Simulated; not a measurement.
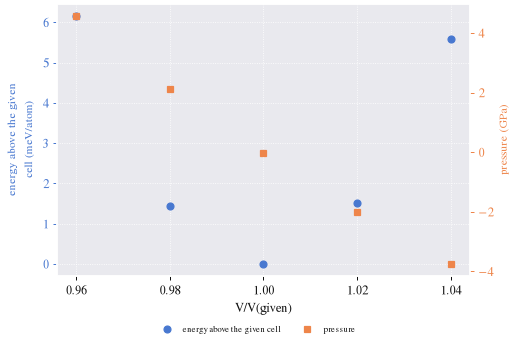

Caption: Energy above the given cell and pressure against V/V(given) for NaFeO₂, space group R-3m (No. 166).

V(given) is 11.37 Å³/atom.

The energy above the given cell is 6.16 meV/atom at V/V(given) 0.96 and 5.58 meV/atom at 1.04; the lowest computed point is at V/V(given) 1.00 (0.00 meV/atom). The pressure falls from 4.57 GPa at V/V(given) 0.96 to −3.75 GPa at 1.04, and changes sign near 1.00. The bulk modulus is 103 GPa. The bulk modulus pressure slope is 5.23. The gap on the k mesh is 1.43 eV.

Calculation: plane-wave density functional theory, PAW datasets, Gaussian smearing 0.05 eV: equation of state, the given zero-pressure cell scaled in volume with shape and atoms relaxed (as far as symmetry leaves them free). Level: BLYP, collinear spin. Hubbard U_eff: Fe 4 eV. The state reached is ferromagnetic.

exact exchange fraction 0; fraction rule fixed; exchange screening 0 1/Å; wave cutoff 420 eV; k mesh 10×10×10.

Cell as given: a = 5.747 Å, b = 5.747 Å, c = 5.747 Å, α = 31.31°, β = 31.31°, γ = 31.31°; 4 atoms.

Limits of the calculation: state of the open shells carried from another run.

Run times: 5 of the runs behind this (BLYP+U fixed-volume relaxation; inputs of 4 atoms) took 25 to 26 s of wall time each (median 25 s), on 4 threads of Arm Neoverse V1. Launch command: `dft run input.yaml --threads 4 --pin off --max-ram 8192MiB --backend cpu --events-out ev --progress --plain --runs-dir out`. The hosts were shared, so the times are rough. The program was a development build.
